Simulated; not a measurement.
**Field-gradient calculation of MnSi53 (charge −1) (part 3 of 3)**

Continued. System: MnSi53 (defect cell, 54 atoms in the cell, total charge −1). Method: DFT, PBE, plane-wave PAW, default files, scalar-relativistic, spin-polarised; cutoff 420 eV, 2×2×2 k-mesh, Fermi–Dirac smearing of 0.01 eV, collinear spins. The structure derives from an entry of the Crystallography Open Database. It belongs to a series of runs on one base structure; here: Mn on a Si site, charge -1, host positions.

### Output, continued
```
  k-point 2 ↑: bands = ["-73.7480", "-42.5123", "-42.5123", "-42.5123", "-5.2063", "-5.1619", "-4.7526", "-4.7284", "-4.7284", "-4.5487", "-3.4241", "-3.4168", "-3.4168", "-3.4135", "-3.3817", "-3.3433", "-3.3433", "-3.3198", "-3.2224", "-3.2080", "-3.2080", "-3.2038", "-3.1345", "-3.1345", "-3.1009", "-2.4271", "-1.5214", "-1.5132", "-1.4259", "-1.4216", "-1.4216", "-1.4087", "-1.3605", "-1.3415", "-1.3415", "-0.8237", "-0.3468", "-0.3468", "-0.3432", "-0.3385", "-0.2152", "-0.2152", "-0.2074", "0.0948", "0.6241", "0.6248", "0.6248", "0.6448", "0.6609", "0.7619", "0.7619", "1.7790", "2.5413", "2.5413", "2.5641", "2.5962", "2.6110", "2.6267", "2.6267", "2.6291", "2.6328", "2.6328", "2.6368", "2.6697", "2.6762", "2.6762", "2.6892", "2.7185", "2.9269", "2.9269", "2.9502", "3.0411", "3.4277", "3.4277", "3.4450", "3.4479", "3.4763", "3.4763", "3.5999", "3.5999", "3.6387", "3.7430", "3.8167", "3.8553", "3.8553", "3.8584", "3.8584", "3.9474", "3.9474", "3.9617", "4.0240", "4.0606", "4.1720", "4.1720", "4.2101", "4.3817", "4.3913", "4.3913", "4.4929", "4.5067", "4.5352", "4.5960", "4.6161", "4.6161", "4.8555", "4.8555", "4.9908", "5.0256", "5.2108", "5.2108", "5.4160", "5.4160", "5.7238", "5.8236", "6.1435", "6.8979", "6.8979", "7.0773", "7.0964", "7.9951", "8.0376", "8.3079", "8.3151", "8.3161", "8.3161", "8.3664", "8.3664", "8.7330", "8.7716", "9.0309", "9.0414", "9.0414", "9.0493", "9.0495", "9.0495", "9.0557", "9.0612", "9.1428", "9.2270", "9.2657", "9.2657", "9.2707", "9.2958", "9.3219", "9.3219", "9.3514", "9.3514", "9.6567", "9.8241", "9.8492", "9.8644", "9.9140", "9.9140", "9.9815", "10.0060", "10.0060", "10.0300", "10.0458", "10.0691", "10.0691", "10.1703", "10.1877", "10.1877", "10.2230", "10.2514", "10.4055", "10.4132", "10.4236", "10.4236", "10.4434"]
  k-point 2 ↓: bands = ["-70.6853", "-39.5084", "-39.5084", "-39.5084", "-5.2119", "-5.1668", "-4.7582", "-4.7336", "-4.7336", "-4.5493", "-3.4294", "-3.4219", "-3.4219", "-3.4182", "-3.3849", "-3.3487", "-3.3487", "-3.3235", "-3.2287", "-3.2121", "-3.2121", "-3.2068", "-3.1396", "-3.1396", "-3.1073", "-2.4179", "-1.5234", "-1.5191", "-1.4320", "-1.4236", "-1.4236", "-1.4069", "-1.3694", "-1.3504", "-1.3504", "-0.8194", "-0.3523", "-0.3523", "-0.3485", "-0.3402", "-0.2184", "-0.2184", "-0.2145", "0.1076", "0.6206", "0.6252", "0.6252", "0.6423", "0.6597", "0.7577", "0.7577", "1.8528", "2.5592", "2.5625", "2.5625", "2.6160", "2.6221", "2.6221", "2.6225", "2.6240", "2.6297", "2.6297", "2.6327", "2.6652", "2.6899", "2.6899", "2.7129", "2.7186", "2.9362", "2.9362", "2.9773", "3.0894", "3.4355", "3.4355", "3.4787", "3.4998", "3.4998", "3.5043", "3.6041", "3.6041", "3.6363", "3.7671", "3.8684", "3.8730", "3.8730", "3.9046", "3.9557", "3.9641", "3.9641", "3.9923", "4.0326", "4.1858", "4.1858", "4.1914", "4.4708", "4.4708", "4.4801", "4.4889", "4.5175", "4.5317", "4.7758", "4.8102", "4.8102", "4.9043", "5.0510", "5.0510", "5.3383", "5.3383", "5.7027", "5.7226", "5.8412", "5.8412", "6.8498", "6.9429", "7.4055", "7.4319", "7.4698", "7.7359", "7.7359", "7.9880", "8.0340", "8.3020", "8.3078", "8.3094", "8.3094", "8.3766", "8.3766", "8.8308", "8.9083", "9.0278", "9.0359", "9.0359", "9.0385", "9.0403", "9.0403", "9.0548", "9.0600", "9.1290", "9.2468", "9.2744", "9.2744", "9.3199", "9.3271", "9.3271", "9.3353", "9.4083", "9.4083", "9.7646", "9.8432", "9.8615", "9.9063", "9.9063", "9.9421", "9.9712", "9.9993", "9.9993", "10.0293", "10.0593", "10.0701", "10.0701", "10.1621", "10.1928", "10.1928", "10.2517", "10.2735", "10.4016", "10.4053", "10.4164", "10.4164", "10.4355"]
--- Löwdin populations: 54 sites ---
  site symbol       q [e]    m [muB]
     0     Mn     14.3811     3.1364
     1     Si      3.9753     0.0100
     2     Si      3.9753     0.0100
     3     Si      3.9753     0.0100
     4     Si      3.9737    -0.0083
     5     Si      3.9753     0.0100
     6     Si      3.9753     0.0100
     7     Si      3.9753     0.0100
     8     Si      3.9751    -0.0033
     9     Si      3.9753     0.0100
    10     Si      3.9737    -0.0083
    11     Si      3.9753     0.0100
    12     Si      3.9737    -0.0083
    13     Si      3.9737    -0.0083
    14     Si      3.9736    -0.0025
    15     Si      3.9753     0.0100
    16     Si      3.9736    -0.0025
    17     Si      3.9736    -0.0025
    18     Si      3.9753     0.0100
    19     Si      3.9753     0.0100
    20     Si      3.9751    -0.0033
    21     Si      3.9753     0.0100
    22     Si      3.9736    -0.0025
    23     Si      3.9736    -0.0025
    24     Si      3.9751    -0.0033
    25     Si      3.9736    -0.0025
    26     Si      3.9751    -0.0033
    27     Si      4.1710    -0.0884
    28     Si      4.1710    -0.0884
    29     Si      3.9738    -0.0025
    30     Si      4.1710    -0.0884
    31     Si      3.9746    -0.0084
    32     Si      3.9746    -0.0084
    33     Si      3.9738    -0.0025
    34     Si      3.9746    -0.0084
    35     Si      3.9738    -0.0025
    36     Si      4.1710    -0.0884
    37     Si      3.9746    -0.0084
    38     Si      3.9746    -0.0084
    39     Si      3.9746    -0.0084
    40     Si      3.9745    -0.0039
    41     Si      3.9746    -0.0084
    42     Si      3.9746    -0.0084
    43     Si      3.9746    -0.0084
    44     Si      3.9763    -0.0075
    45     Si      3.9738    -0.0025
    46     Si      3.9746    -0.0084
    47     Si      3.9738    -0.0025
    48     Si      3.9746    -0.0084
    49     Si      3.9746    -0.0084
    50     Si      3.9763    -0.0075
    51     Si      3.9738    -0.0025
    52     Si      3.9763    -0.0075
    53     Si      3.9763    -0.0075
  spilling = 0.009547 (of n_electrons = 228.000000)
```

### File populations.tsv
```
# site	symbol	l	j	q_up	q_dn
# orbitals = lowdin
# n_electrons = 228.000000
# spilling = 0.009547
0	Mn	0_3S	-	0.998359	0.998529
0	Mn	0_4S	-	0.309449	0.266118
0	Mn	1_3P	-	2.993546	2.992912
0	Mn	2_3D	-	4.457394	1.364822
1	Si	0_3S	-	0.597025	0.596869
1	Si	1_3P	-	1.395634	1.385815
2	Si	0_3S	-	0.597025	0.596869
2	Si	1_3P	-	1.395634	1.385815
3	Si	0_3S	-	0.597025	0.596869
3	Si	1_3P	-	1.395634	1.385815
4	Si	0_3S	-	0.590792	0.592681
4	Si	1_3P	-	1.391908	1.398365
5	Si	0_3S	-	0.597025	0.596869
5	Si	1_3P	-	1.395634	1.385815
6	Si	0_3S	-	0.597025	0.596869
6	Si	1_3P	-	1.395634	1.385815
7	Si	0_3S	-	0.597025	0.596869
7	Si	1_3P	-	1.395634	1.385815
8	Si	0_3S	-	0.591003	0.593744
8	Si	1_3P	-	1.394909	1.395421
9	Si	0_3S	-	0.597025	0.596869
9	Si	1_3P	-	1.395634	1.385815
10	Si	0_3S	-	0.590792	0.592681
10	Si	1_3P	-	1.391908	1.398365
11	Si	0_3S	-	0.597025	0.596869
11	Si	1_3P	-	1.395634	1.385815
12	Si	0_3S	-	0.590792	0.592681
12	Si	1_3P	-	1.391908	1.398365
13	Si	0_3S	-	0.590792	0.592681
13	Si	1_3P	-	1.391908	1.398365
14	Si	0_3S	-	0.590600	0.593486
14	Si	1_3P	-	1.394948	1.394538
15	Si	0_3S	-	0.597025	0.596869
15	Si	1_3P	-	1.395634	1.385815
16	Si	0_3S	-	0.590600	0.593486
16	Si	1_3P	-	1.394948	1.394538
17	Si	0_3S	-	0.590600	0.593486
17	Si	1_3P	-	1.394948	1.394538
18	Si	0_3S	-	0.597025	0.596869
18	Si	1_3P	-	1.395634	1.385815
19	Si	0_3S	-	0.597025	0.596869
19	Si	1_3P	-	1.395634	1.385815
20	Si	0_3S	-	0.591003	0.593744
20	Si	1_3P	-	1.394909	1.395421
21	Si	0_3S	-	0.597025	0.596869
21	Si	1_3P	-	1.395634	1.385815
22	Si	0_3S	-	0.590600	0.593486
22	Si	1_3P	-	1.394948	1.394538
23	Si	0_3S	-	0.590600	0.593486
23	Si	1_3P	-	1.394948	1.394538
24	Si	0_3S	-	0.591003	0.593744
24	Si	1_3P	-	1.394909	1.395421
25	Si	0_3S	-	0.590600	0.593486
25	Si	1_3P	-	1.394948	1.394538
26	Si	0_3S	-	0.591003	0.593744
26	Si	1_3P	-	1.394909	1.395421
27	Si	0_3S	-	0.631790	0.640933
27	Si	1_3P	-	1.409550	1.488775
28	Si	0_3S	-	0.631790	0.640933
28	Si	1_3P	-	1.409550	1.488775
29	Si	0_3S	-	0.599201	0.593212
29	Si	1_3P	-	1.386432	1.394968
30	Si	0_3S	-	0.631790	0.640933
30	Si	1_3P	-	1.409550	1.488775
31	Si	0_3S	-	0.590824	0.592165
31	Si	1_3P	-	1.392260	1.399308
32	Si	0_3S	-	0.590824	0.592165
32	Si	1_3P	-	1.392260	1.399308
33	Si	0_3S	-	0.599201	0.593212
33	Si	1_3P	-	1.386432	1.394968
34	Si	0_3S	-	0.590824	0.592165
34	Si	1_3P	-	1.392260	1.399308
35	Si	0_3S	-	0.599201	0.593212
35	Si	1_3P	-	1.386432	1.394968
36	Si	0_3S	-	0.631790	0.640933
36	Si	1_3P	-	1.409550	1.488775
37	Si	0_3S	-	0.590824	0.592165
37	Si	1_3P	-	1.392260	1.399308
38	Si	0_3S	-	0.590824	0.592165
38	Si	1_3P	-	1.392260	1.399308
39	Si	0_3S	-	0.590824	0.592165
39	Si	1_3P	-	1.392260	1.399308
40	Si	0_3S	-	0.590680	0.590551
40	Si	1_3P	-	1.394608	1.398656
41	Si	0_3S	-	0.590824	0.592165
41	Si	1_3P	-	1.392260	1.399308
42	Si	0_3S	-	0.590824	0.592165
42	Si	1_3P	-	1.392260	1.399308
43	Si	0_3S	-	0.590824	0.592165
43	Si	1_3P	-	1.392260	1.399308
44	Si	0_3S	-	0.590783	0.590620
44	Si	1_3P	-	1.393605	1.401272
45	Si	0_3S	-	0.599201	0.593212
45	Si	1_3P	-	1.386432	1.394968
46	Si	0_3S	-	0.590824	0.592165
46	Si	1_3P	-	1.392260	1.399308
47	Si	0_3S	-	0.599201	0.593212
47	Si	1_3P	-	1.386432	1.394968
48	Si	0_3S	-	0.590824	0.592165
48	Si	1_3P	-	1.392260	1.399308
49	Si	0_3S	-	0.590824	0.592165
49	Si	1_3P	-	1.392260	1.399308
50	Si	0_3S	-	0.590783	0.590620
50	Si	1_3P	-	1.393605	1.401272
51	Si	0_3S	-	0.599201	0.593212
51	Si	1_3P	-	1.386432	1.394968
52	Si	0_3S	-	0.590783	0.590620
52	Si	1_3P	-	1.393605	1.401272
53	Si	0_3S	-	0.590783	0.590620
53	Si	1_3P	-	1.393605	1.401272
```

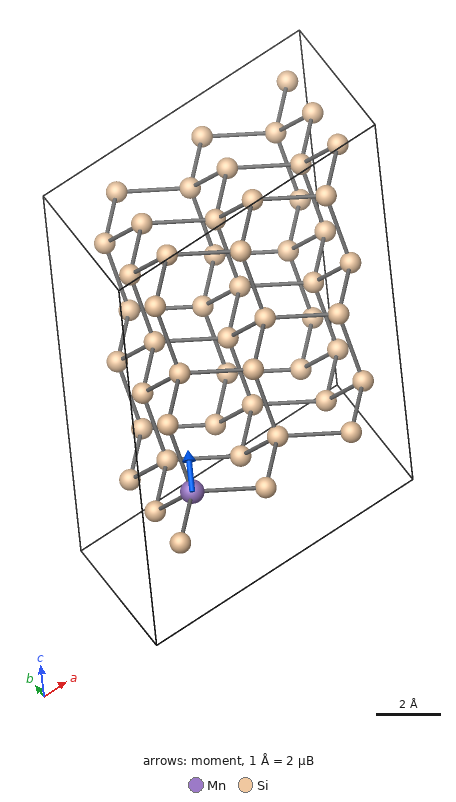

Figure 1. Magnetic moments of the sites as blue arrows (ball-and-stick view of the cell of the calculation, seen slightly off an axis); small moments hardly show. The run is collinear, so the axis drawn is arbitrary. Site moments: Mn1 (2.72 μB). They are counted near the atoms and needn't add up to the moment of the cell. Atoms are counted from 1 in the order of the input.

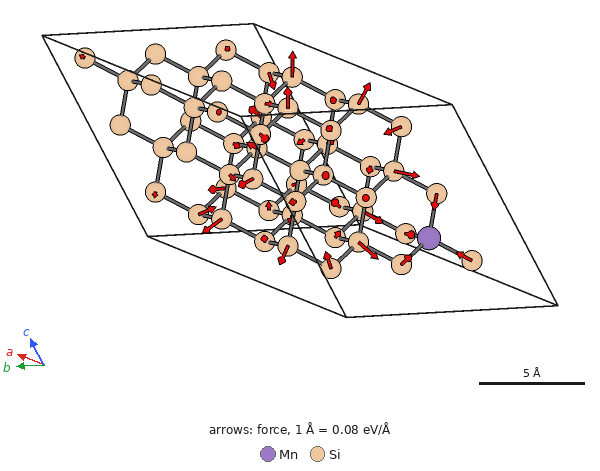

Figure 2. Forces on the atoms as red arrows (ball-and-stick view of the cell of the calculation, seen at an oblique angle); the smallest are left out. The largest act on Si2, Si3, Si4, Si6, Si7, Si8 and 6 more (0.10 eV/Å); Si30, Si34, Si36, Si46, Si48, Si52 (0.08 eV/Å); Si28, Si29, Si31, Si37 (0.07 eV/Å); Si5, Si11, Si13, Si14 (0.05 eV/Å), among others. Atoms are counted from 1 in the order of the input and aren't labelled in the picture. The geometry is not a stationary point of this energy.

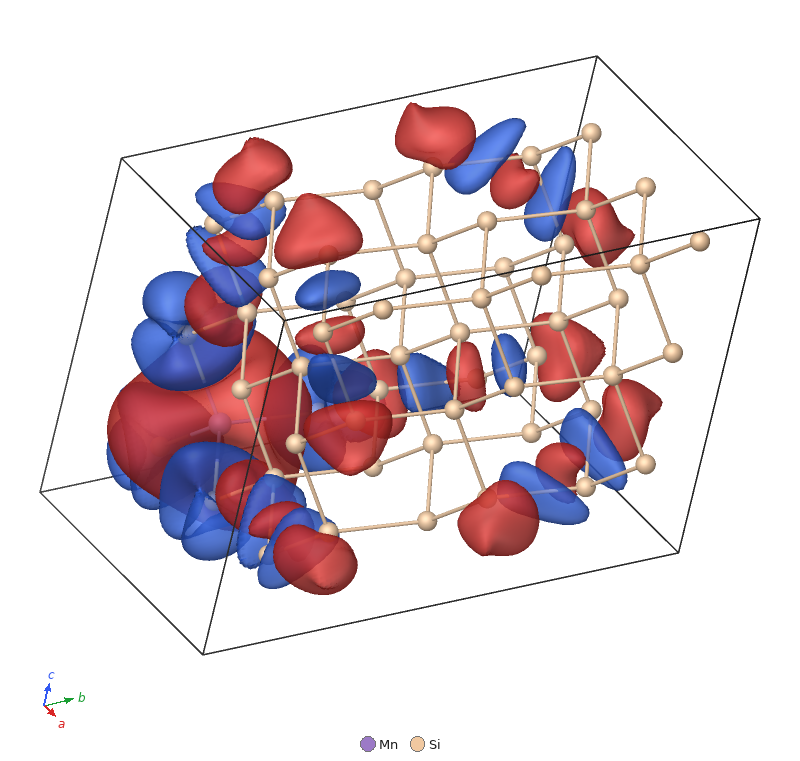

Figure 3. Isosurfaces of the spin density (up minus down) at +0.0015 (red) and −0.0015 e/Å³ (blue), seen slightly off an axis. Sticks mark near contacts. The outline is the calculation cell. The largest spin moments sit on Mn: +2.7 μB in one cell of 54 atoms: a single local moment. The cell of the calculation (54 atoms) carries 2.7 μB net. The plotted fields are those of the smooth pseudo-waves, so they aren't physical inside the PAW spheres.

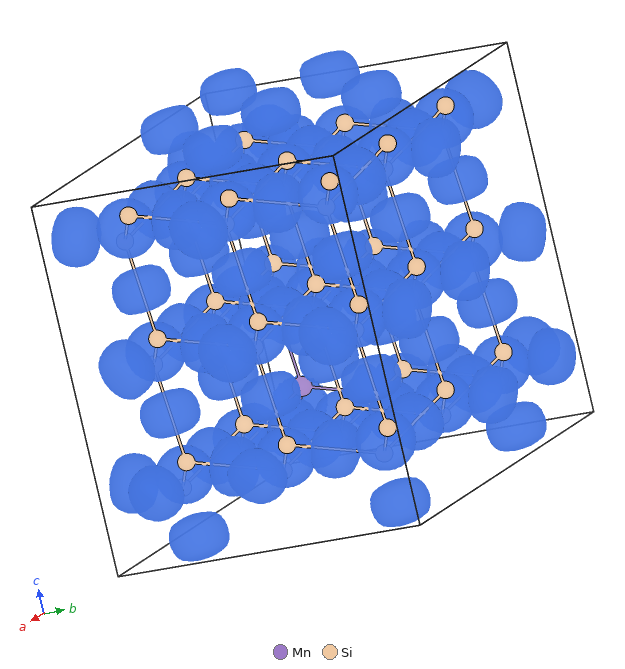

Figure 4. Isosurface of the electron localisation function at 0.8 (blue), seen slightly off an axis. Only the valence region is drawn (cores and ρ < 0.01 e/Å³ removed). Sticks mark near contacts. The outline is the calculation cell. The ELF exceeds this value in 104 regions between bonded Si–Si atoms (shared pairs) and four lobes of the valence shell of Si pointing towards Mn, counted in one cell of 54 atoms.  Values along some short contacts: Mn–Si (2.35 Å): the ELF is about 0.70 at the midpoint.

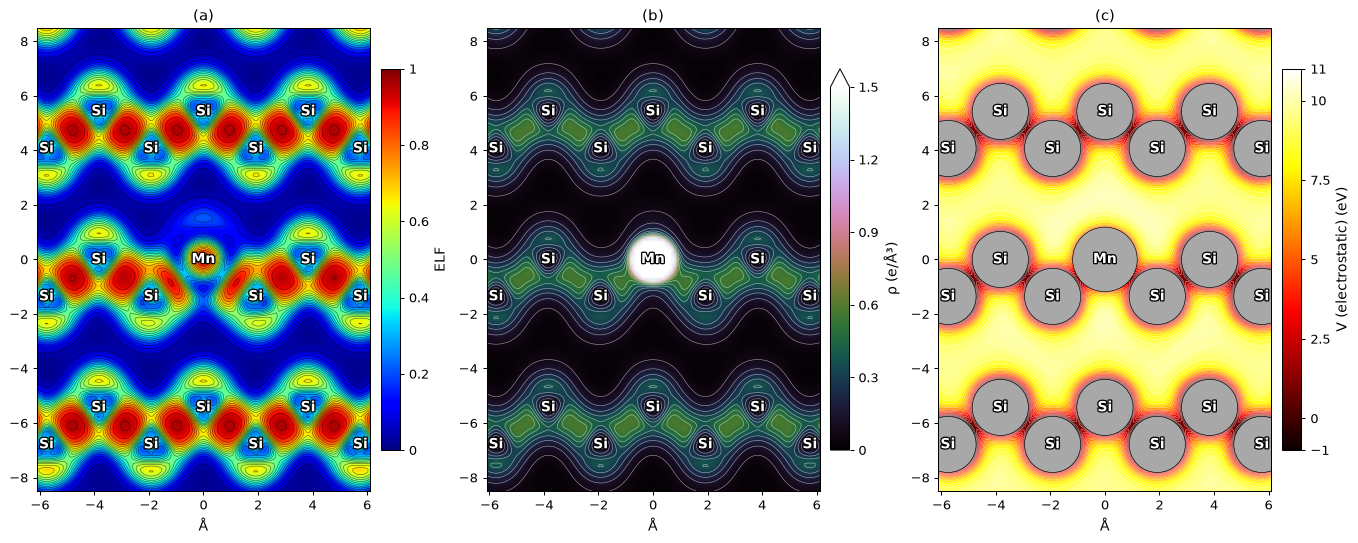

Figure 5. (a) electron localisation function; (b) valence pseudo-density; (c) electrostatic potential (local pseudopotential plus Hartree) felt by an electron on the (11̄0) plane of the calculation cell. Grey discs, where drawn, cover atomic cores. Atoms in the plane: Mn and Si. Mn–Si (2.35 Å): ρ at the midpoint is about 0.54 e/Å³; the ELF is about 0.70 at the midpoint. Away from the nuclei the density in this plane falls to 0.02 e/Å³ at its lowest. The strong features right at Mn lie inside the PAW spheres (semicore, d or f shells) and say nothing about bonding. Outside the cores the potential energy rises away from the atoms and is highest about 2.2 Å from the nearest atoms; outside the discs it spans about 10 eV, and its zero is arbitrary.

### Summary

| quantity | value |
| --- | --- |
| outcome | converged |
| electrons treated | 228 |
| free energy | −37587.2338 eV |
| Fermi energy | 6.904 eV |
| net moment of the cell | 2.74 μB |
| integrated absolute moment | 3.94 μB |
| pressure | 1.86 GPa |
| field gradient V_zz (10²¹ V/m²) | Mn 0.0000, Si 0.40, Si 0.40, Si 0.40, Si 0.0988, Si 0.40, Si 0.40, Si 0.40 (the first 8 of 54 sites) |
| largest force (length of the vector) | 0.104 eV/Å |
| wall time | 52 s (CPU time 3.4 min) |
| peak memory | 4 GiB |

### Notes

The cell is charged and computed with a neutralising background, so its energy and pressure depend on the cell and aren't those of a real crystal.

Hardware: 4 threads of Arm Neoverse V1. The machine was shared, and the program was a development build.
